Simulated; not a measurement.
# CsH (Fm-3m): reference runs

How does CsH come out in PBEsol? The cell is run as given and disturbed.

Everything below comes from runs of the program. Logs are shortened: lines on timing, memory, paths and dates and some standing lists are left out, and cuts for length are marked.

## 1. The crystal as given

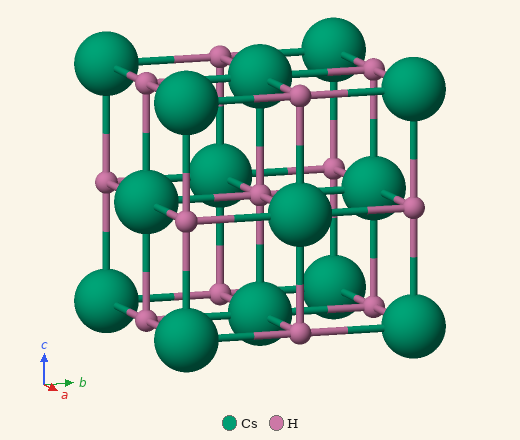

The structure, seen slightly off an axis (caesium teal, hydrogen pink).

## 2. Single point, PBEsol

input.yaml reads:

```yaml
crystal:
  lattice:
    - [0.0, 3.188, 3.188]
    - [3.188, 0.0, 3.188]
    - [3.188, 3.188, 0.0]
  atoms:
    - { symbol: Cs, position: [0.0, 0.0, 0.0] }
    - { symbol: H, position: [0.5, 0.5, 0.5] }
kpoints:
  mp_grid: { grid: [7, 7, 7] }
scf:
  occupations: { method: fermi_dirac, width: 0.05 }
hamiltonian:
  xc: pbesol
  pseudopotentials: { kind: all_electron, lapw: { basis_error: 0.001 } }
output:
  forces: true
  stress: true
  eigenvalues: true
  populations: true
```

Potentials or basis: all-electron LAPW, scalar-relativistic.

Launch:

```sh
$ dft run input.yaml --threads 1 --pin off --max-ram 3072MiB --backend cpu --events-out ev --progress --plain --runs-dir out
```

The log of the run:

```text
Warning: RAYON_NUM_THREADS=1 ignored (pool sized by the plan → 1); use --threads N
Cs: projections on atomic orbitals take those of the free atom 1s2 2s2 2p6 3s2 3p6 3d10 4s2 4p6 4d10 5s2 5p6 6s1, of charge +0.00 (hamiltonian.pseudopotentials.projection_atoms)
H: projections on atomic orbitals take those of the free atom 1s1, of charge +0.00 (hamiltonian.pseudopotentials.projection_atoms)
LAPW: plane waves up to 5.095 Å⁻¹, error target 1.0e-3 eV per atom; small_component_spin mean_spin; H in spheres of 1.273 Å, 1 of its electrons in bands, Dirac shells []; Cs in spheres of 1.915 Å, 25 of its electrons in bands, Dirac shells [] (how accurate: hamiltonian.pseudopotentials.lapw.basis_error, Limitations)
Engine: dft, aarch64-unknown-linux-gnu
Pseudopotentials: kind: all_electron
Pseudopotential: Cs, LAPW, valence charge 25, lapw/all_electron/scalar/gaussian/Cs, Koelling and Harmon's equation, gaussian nucleus
Pseudopotential: H, LAPW, valence charge 1, lapw/all_electron/scalar/gaussian/H, Koelling and Harmon's equation, gaussian nucleus
Functional definition: PBEsol
  exchange = pbesol_x
  correlation = pbesol_c
Crystal: 2 atoms, lattice volume = 64.801 Å³
Basis set: ecut = 98.89215631671655 eV, 137 PW (Γ), exchange–correlation at level 2
Bands: 17, of which v1, the nominal top of the filled ones, is band 13 counted from 1 (12 counted from 0)
Symmetry: 48 space group operations
Space group: Fm-3m (ITA 225), of the structure as read, at distance tolerance 4.0e-5 Å
k-points: 20 of 343
Non-local potential: Cs, projectors of the file, none
Non-local potential: H, projectors of the file, none
Initial density: superposition of atomic densities (chi_scale 0.1, normalization cell, long waves kept (reshape's long-wave potential 0.00 eV rms))
Initial wavefunctions: plane waves of lowest kinetic energy (no species holds an atomic orbital)
Functional: x = pbesol(κ = 0.804, μ = 0.12345679012345678), c = pbesol(β = 0.046)
iter 1 solved again at ethr=3.98e-3 eV; its pass at ethr=1.00e-1 eV (dr2=1.04e0 eV) is discarded
SCF iter   1: F=—  HF=-211817.388157 eV  |F-HF|=—  |Δ(HF+E_count)|=         —  Δρ=2.56e-2  dr2=1.03e0  ethr=3.98e-3  ⟨swp⟩=2.0  Hψ=2131  notcnv=0
preconditioner: auto → none  [insulator: Δε(μ)=3.958 eV  Ē_g=11.202 eV  σ=0.050 eV  W_gap=1.00  n_scr=14 (ndim 8)  ℏωp=13.0 eV  f_vac=0.000  D(μ)=0.00/eV (n_scr^D=0)  ε∞_Penn≈2.4]
iter 2 solved again at ethr=1.91e-4 eV; its pass at ethr=3.98e-3 eV (dr2=4.98e-2 eV) is discarded
SCF iter   2: F=—  HF=-211816.598910 eV  |F-HF|=—  |Δ(HF+E_count)|=   7.89e-1  Δρ=5.49e-3  dr2=4.98e-2  ethr=1.91e-4  ⟨swp⟩=2.0  Hψ=1814  notcnv=0
SCF iter   3: F=—  HF=-211816.602818 eV  |F-HF|=—  |Δ(HF+E_count)|=         —  Δρ=1.67e-3  dr2=4.21e-3  ethr=1.91e-4  ⟨swp⟩=2.0  Hψ=1180  notcnv=0
the basis was enlarged: its passes take 301.3 KiB over the memory plan, 1 of 1 planned eigensolver slots
SCF iter   4: F=—  HF=-211816.607813 eV  |F-HF|=—  |Δ(HF+E_count)|=   4.99e-3  Δρ=3.69e-4  dr2=2.01e-4  ethr=1.62e-5  ⟨swp⟩=2.9  Hψ=1201  notcnv=0
SCF iter   5: F=—  HF=-211816.608066 eV  |F-HF|=—  |Δ(HF+E_count)|=   2.53e-4  Δρ=5.56e-5  dr2=4.26e-6  ethr=7.72e-7  ⟨swp⟩=3.0  Hψ=1146  notcnv=0
SCF iter   6: F=-211816.608069 eV  HF=-211816.608069 eV  |F-HF|=2.33e-7  |Δ(HF+E_count)|=   3.02e-6  Δρ=7.84e-6  dr2=7.60e-8  ethr=1.64e-8  ⟨swp⟩=3.0  Hψ=1161  notcnv=0
SCF 1 converged in 6 iterations: F = -211816.608069 eV  dr2 = 7.60e-8
SCF converged after 6 iterations
Free energy (F): -211816.608069 eV
Harris-Foulkes:  -211816.608069 eV  (|F-HF|=2.33e-7)
Internal energy: -211816.608069 eV  (E = F + TS)
E sigma→0 (E₀):  -211816.608069 eV
Fermi energy:    6.262193 eV
--- Per-component energies (eV) ---
  E_band       = -1576.780230
  E_kinetic    = 225157.740649
  E_xc         = -5164.308551
  E_electrostatic = -431810.040167  (all electrons and nuclei)
  E_smearing   = -0.000000  (= −TS)
  E_closure    = 0.000000  (closes the sum)
  E_atoms      = -211811.923902  (free atoms, spherical and without spin; not in F)
  Σ components = -211816.608069   (vs F -211816.608069, Δ=0.00e0)
  Basis errors (estimates in eV, not in F): energy 3.3e-4 per atom: plane waves 3.0e-4 (2.3e-4 summed), levels above the bands 8.0e-48, relativity 8.5e-9, radial functions 2.9e-5, core shells 4.9e-7; eigenvalues (radial functions only) 9.4e-5; not estimated: angular momenta, meshes, grids; target (lapw.basis_error) 1.0e-3; muffin-tin radii H 1.273 Å, Cs 1.915 Å
--- Forces (eV/Å), atoms counted from 1 ---
  atom   1  Cs    -0.00000000     0.00000000     0.00000000
  atom   2  H      0.00000000    -0.00000000     0.00000000
  max |Σ_I F_I| component: 3.20e-31 eV/Å
--- Stress (GPa, compression-positive) ---
       -0.523321       0.000000      -0.000000
        0.000000      -0.523321      -0.000000
       -0.000000      -0.000000      -0.523321
  P = ⅓ Tr σ = -0.5233 GPa (-5.233 kbar)
--- Band table (eV; the first three rows and the last of 20) ---
  k-point 0: bands = ["-149.8953", "-149.8953", "-149.8953", "-63.5608", "-63.5608", "-63.5608", "-63.5566", "-63.5566", "-16.2820", "-2.7195", "-2.7195", "-2.7195", "3.3855", "10.3016", "10.3016", "10.3016", "10.9747"]
  k-point 1: bands = ["-149.8953", "-149.8953", "-149.8953", "-63.5608", "-63.5608", "-63.5608", "-63.5566", "-63.5566", "-16.2675", "-2.9017", "-2.7376", "-2.7376", "3.6976", "9.6284", "10.4273", "10.4273", "10.7653"]
  k-point 2: bands = ["-149.8953", "-149.8953", "-149.8953", "-63.5608", "-63.5608", "-63.5608", "-63.5566", "-63.5566", "-16.2345", "-3.2687", "-2.7777", "-2.7777", "4.4025", "8.3733", "10.2209", "10.2209", "11.0701"]
  k-point 19: bands = ["-149.8953", "-149.8953", "-149.8953", "-63.5608", "-63.5608", "-63.5608", "-63.5566", "-63.5566", "-16.1806", "-3.2591", "-3.2337", "-2.9792", "4.4649", "8.8093", "9.4920", "10.5406", "12.7520"]
--- Löwdin populations: 2 sites ---
  site symbol       q [e]
     0     Cs     54.3061
     1      H      1.6153
  spilling = 0.001404 (of n_electrons = 56.000000)
```

Run time: 2.9 s. Hardware: 1 thread of Arm Neoverse V1, shared host; peak memory 0.21 GiB.

Results:

```yaml
Free_energy: -211816.6081 eV
Pressure: -0.5 GPa
Band_gap_on_the_k_mesh: 2.41 eV, direct
Loewdin_charges: Cs +0.69; H -0.62 e
```

Caveat: spin-orbit coupling is left out, which moves the levels of the heavy elements; an odd mesh through Γ misses points on the zone boundary, where band edges often lie.

## 3. Single point, PBEsol (atoms moved at random, drawn with an rms of 0.05 Å)

input.yaml: that of step 2 with these lines changed.

```diff
@@ -6,4 +6,4 @@
   atoms:
-    - { symbol: Cs, position: [0.0, 0.0, 0.0] }
-    - { symbol: H, position: [0.5, 0.5, 0.5] }
+    - { symbol: Cs, position: [0.002085, 0.009625, 0.002207] }
+    - { symbol: H, position: [0.502404, 0.492443, 0.50701] }
 kpoints:
```

Potentials or basis: all-electron LAPW, scalar-relativistic.

Launch:

```sh
$ dft run input.yaml --threads 1 --pin off --max-ram 3072MiB --backend cpu --events-out ev --progress --plain --runs-dir out
```

The log of the run:

```text
Warning: RAYON_NUM_THREADS=1 ignored (pool sized by the plan → 1); use --threads N
Cs: projections on atomic orbitals take those of the free atom 1s2 2s2 2p6 3s2 3p6 3d10 4s2 4p6 4d10 5s2 5p6 6s1, of charge +0.00 (hamiltonian.pseudopotentials.projection_atoms)
H: projections on atomic orbitals take those of the free atom 1s1, of charge +0.00 (hamiltonian.pseudopotentials.projection_atoms)
LAPW: plane waves up to 5.164 Å⁻¹, error target 1.0e-3 eV per atom; small_component_spin mean_spin; H in spheres of 1.244 Å, 1 of its electrons in bands, Dirac shells []; Cs in spheres of 1.891 Å, 25 of its electrons in bands, Dirac shells [] (how accurate: hamiltonian.pseudopotentials.lapw.basis_error, Limitations)
Engine: dft, aarch64-unknown-linux-gnu
Pseudopotentials: kind: all_electron
Pseudopotential: Cs, LAPW, valence charge 25, lapw/all_electron/scalar/gaussian/Cs, Koelling and Harmon's equation, gaussian nucleus
Pseudopotential: H, LAPW, valence charge 1, lapw/all_electron/scalar/gaussian/H, Koelling and Harmon's equation, gaussian nucleus
Functional definition: PBEsol
  exchange = pbesol_x
  correlation = pbesol_c
Crystal: 2 atoms, lattice volume = 64.801 Å³
Basis set: ecut = 101.60657287340148 eV, 169 PW (Γ), exchange–correlation at level 2
Bands: 17, of which v1, the nominal top of the filled ones, is band 13 counted from 1 (12 counted from 0)
Symmetry: 1 space group operations
Space group: P1 (ITA 1), of the structure as read, at distance tolerance 4.0e-5 Å
k-points: 172 of 343 (time reversal used)
Non-local potential: Cs, projectors of the file, none
Non-local potential: H, projectors of the file, none
[... 17 lines left out ...]
Harris-Foulkes:  -211816.606872 eV  (|F-HF|=4.19e-8)
Internal energy: -211816.606872 eV  (E = F + TS)
E sigma→0 (E₀):  -211816.606872 eV
Fermi energy:    6.263038 eV
--- Per-component energies (eV) ---
  E_band       = -1576.758197
  E_kinetic    = 225157.747573
  E_xc         = -5164.311752
  E_electrostatic = -431810.042693  (all electrons and nuclei)
  E_smearing   = -0.000000  (= −TS)
  E_closure    = 0.000000  (closes the sum)
  E_atoms      = -211811.923902  (free atoms, spherical and without spin; not in F)
  Σ components = -211816.606872   (vs F -211816.606872, Δ=0.00e0)
  Basis errors (estimates in eV, not in F): energy 4.2e-4 per atom: plane waves 3.8e-4 (2.0e-4 summed), levels above the bands 7.4e-48, relativity 4.0e-9, radial functions 4.3e-5, core shells 6.9e-7; eigenvalues (radial functions only) 7.8e-5; not estimated: angular momenta, meshes, grids; target (lapw.basis_error) 1.0e-3; muffin-tin radii H 1.244 Å, Cs 1.891 Å
--- Forces (eV/Å), atoms counted from 1 ---
  atom   1  Cs    -0.01855154     0.00763414    -0.02541476
  atom   2  H      0.01854292    -0.00763057     0.02540304
  max |Σ_I F_I| component: 1.17e-5 eV/Å
--- Stress (GPa, compression-positive) ---
       -0.513658       0.001115      -0.003691
        0.001115      -0.526010       0.001520
       -0.003691       0.001520      -0.500890
  P = ⅓ Tr σ = -0.5135 GPa (-5.135 kbar)
--- Band table (eV; the first three rows and the last of 172) ---
  k-point 0: bands = ["-149.8944", "-149.8943", "-149.8942", "-63.5600", "-63.5599", "-63.5598", "-63.5557", "-63.5557", "-16.2811", "-2.7194", "-2.7189", "-2.7184", "3.3865", "10.3005", "10.3011", "10.3020", "10.9684"]
  k-point 1: bands = ["-149.8944", "-149.8943", "-149.8942", "-63.5600", "-63.5599", "-63.5598", "-63.5557", "-63.5556", "-16.2666", "-2.9009", "-2.7374", "-2.7368", "3.6987", "9.6253", "10.4218", "10.4275", "10.7669"]
  k-point 2: bands = ["-149.8944", "-149.8943", "-149.8942", "-63.5599", "-63.5598", "-63.5598", "-63.5557", "-63.5556", "-16.2336", "-3.2680", "-2.7774", "-2.7768", "4.4034", "8.3717", "10.2171", "10.2217", "11.0789"]
  k-point 171: bands = ["-149.8944", "-149.8943", "-149.8942", "-63.5599", "-63.5598", "-63.5598", "-63.5557", "-63.5556", "-16.1972", "-3.5050", "-2.9279", "-2.8353", "4.9615", "7.6832", "9.7225", "10.1189", "12.3182"]
--- Löwdin populations: 2 sites ---
  site symbol       q [e]
     0     Cs     54.3059
     1      H      1.6154
  spilling = 0.001405 (of n_electrons = 56.000000)
```

populations.tsv:

```text
# site	symbol	l	j	q
# orbitals = lowdin
# n_electrons = 56.000000
# spilling = 0.001405
# projection_atom_Cs: 1s2 2s2 2p6 3s2 3p6 3d10 4s2 4p6 4d10 5s2 5p6 6s1
# projection_atom_H: 1s1
0	Cs	0_1S	-	2.000000
0	Cs	0_2S	-	1.999986
0	Cs	0_3S	-	1.999806
0	Cs	0_4S	-	1.997768
0	Cs	0_5S	-	1.962220
0	Cs	0_6S	-	0.369872
0	Cs	1_2P	-	6.000000
0	Cs	1_3P	-	5.999996
0	Cs	1_4P	-	5.999862
0	Cs	1_5P	-	5.976475
0	Cs	2_3D	-	9.999999
0	Cs	2_4D	-	9.999966
1	H	0_1S	-	1.615356
```

It took 26 s on 1 thread of Arm Neoverse V1, shared host; peak memory 0.3 GiB.

What came out:

| Item | Value |
| --- | --- |
| Free energy | -211816.6069 eV |
| Pressure | -0.5 GPa |
| Largest force | 0.032 eV/Å |
| Band gap on the k mesh | 2.41 eV, direct |
| Loewdin charges | Cs +0.69; H -0.62 e |

Forces on the atoms (eV/Å):
```
Cs  -0.019  0.008 -0.025
H    0.019 -0.008  0.025
```

Levels at points of the mesh, in eV from the valence-band top:
```tsv
k point	band 9	band 10	band 11	band 12	band 13	band 14	band 15	band 16	band 17
(0.00, 0.00, 0.00)	-21.33	-7.77	-7.77	-7.77	-1.66	5.25	5.25	5.25	5.92
```

Caveat: spin-orbit coupling is left out, which moves the levels of the heavy elements; an odd mesh through Γ misses points on the zone boundary, where band edges often lie.
